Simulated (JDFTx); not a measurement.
**Energy of ScB2 along an even scaling of the cell**

System: ScB2 (P6/mmm, 3 atoms in the cell).
Method: Kohn-Sham DFT of a periodic cell, PBE, PseudoDojo-SR-PBE-0.5-standard, no spin polarisation (JDFTx 1.7.0 (patched build)).

The 7 runs differ only in the geometry, by an even scaling of the cell at fixed fractional positions. The structure derives from an entry of the Crystallography Open Database.

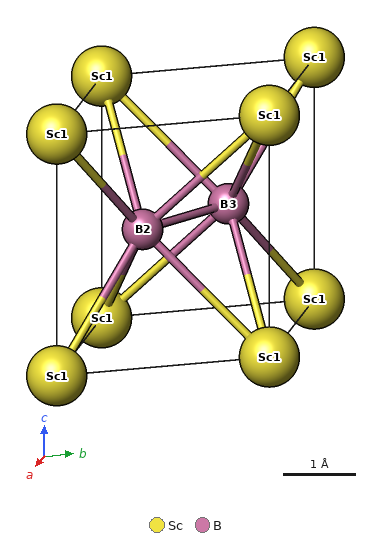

Figure 1. The structure of run 4 (ball-and-stick view of the cell of the calculation, seen slightly off an axis; atoms are numbered from 1 in the order of the input).

**Input of run 4**
```
lattice \
    5.9526372926    -2.9763186463     0.0000000000 \
    0.0000000000     5.1551351148     0.0000000000 \
    0.0000000000     0.0000000000     6.6518359587
coords-type Lattice
ion Sc     0.0000000000     0.0000000000     0.0000000000 1
ion B      0.6666666667     0.3333333333     0.5000000000 1
ion B      0.3333333333     0.6666666667     0.5000000000 1

ion-species pseudo/Sc.upf
ion-species pseudo/B.upf
elec-cutoff 39 312
elec-ex-corr gga-PBE
kpoint-folding 10 10 8
elec-smearing Fermi 0.0018374661
elec-n-bands 14
electronic-SCF nIterations 100 energyDiffThreshold 1e-09
electronic-minimize nIterations 30 energyDiffThreshold 1e-7
forces-output-coords Cartesian

dump-name run.$VAR
dump End Ecomponents EigStats BandEigs Kpoints Forces Stress ElecDensity Dtot KEdensity
```

Command:
```bash
jdftx -c 1 -i ScB2.in -o ScB2.out
```

Lattice vectors (Å) and fractional positions of run 4:
```
   3.150000    0.000000    0.000000
  -1.575000    2.727980    0.000000
   0.000000    0.000000    3.520000
Sc  0.000000  0.000000  0.000000
B   0.666667  0.333333  0.500000
B   0.333333  0.666667  0.500000
```

Run 6 differs from it as follows:
```diff
-    5.9526372926    -2.9763186463     0.0000000000 \
-    0.0000000000     5.1551351148     0.0000000000 \
-    0.0000000000     0.0000000000     6.6518359587
+    6.0309704504    -3.0154852252     0.0000000000 \
+    0.0000000000     5.2229736195     0.0000000000 \
+    0.0000000000     0.0000000000     6.7393701541
```

**Results, with one run withheld**

| run | volume per atom (Å³) | free energy per atom, from the lowest run given (meV) | pressure (GPa) |
| --- | --- | --- | --- |
| 1 | 9.478 | 20.26 | 12.20 |
| 2 | 9.679 | 7.91 | 7.39 |
| 3 | 9.881 | 1.33 | 3.01 |
| 4 | 10.083 | 0.00 | −0.95 |
| 5 | 10.284 | 3.43 | −4.55 |
| 6 | 10.486 | ? | ? |
| 7 | 10.688 | 22.87 | −10.79 |

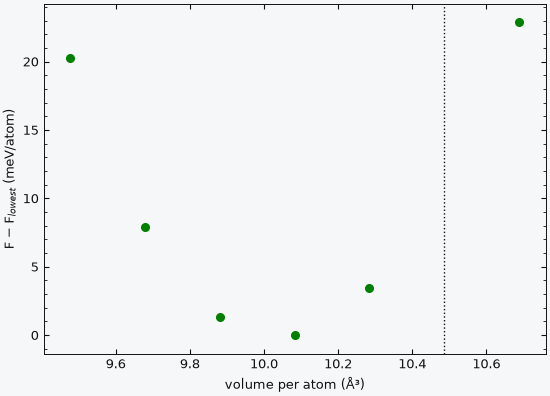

Figure 2. Free energy per atom of the runs given; the dotted line marks run 6.

What should run 6 give?

A cubic polynomial in V^(−2/3) (the Birch–Murnaghan form), fitted to the 6 runs given, misses them by at most 0.01 meV per atom. With x = V^(−2/3) − 0.21541 Å⁻², it reads F = −0.069168 + 274.74 x + 2.9345e+05 x² − 49283 x³ (meV per atom). At run 6 it gives 11.19 meV per atom, and the run itself gives 11.18. The slope of the fit gives a pressure −dF/dV of −7.76 GPa there, and the run prints −7.82 GPa. The two needn't agree exactly: the fit is approximate, and the printed stress carries an error of its own. The fit has its minimum at 10.035 Å³ per atom, where V d²F/dV² gives 192 GPa. Cell shape and fractional positions are held, so this is the stiffness under even scaling; the relaxed bulk modulus wasn't computed.

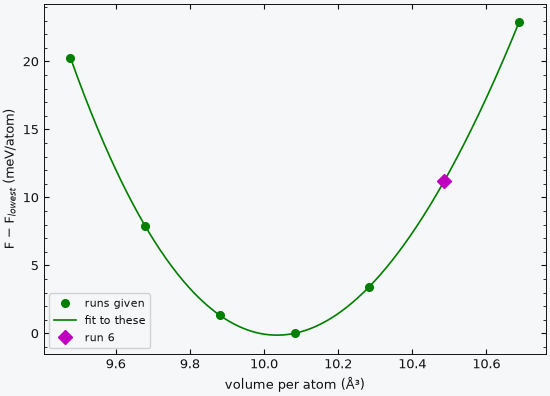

Figure 3. The fit and the withheld run.

**Some lines of the output (run 6)**
```
[...]
unit cell volume = 212.287
     Etot =      -52.5580972804866207
        F =      -52.5584098969003151
	HOMO-LUMO gap: +0.001533
	Optical gap  : +0.037645 at state 65 ( [ +0.300000 +0.300000 +0.000000 ] spin 0 )
```

Timing: 7 timed runs behind this (PBE equation of state; inputs of 3 atoms) took 92 to 99 s of wall time each (median 96 s), on one thread of Arm Neoverse V2. The hosts were shared, so the times are rough.
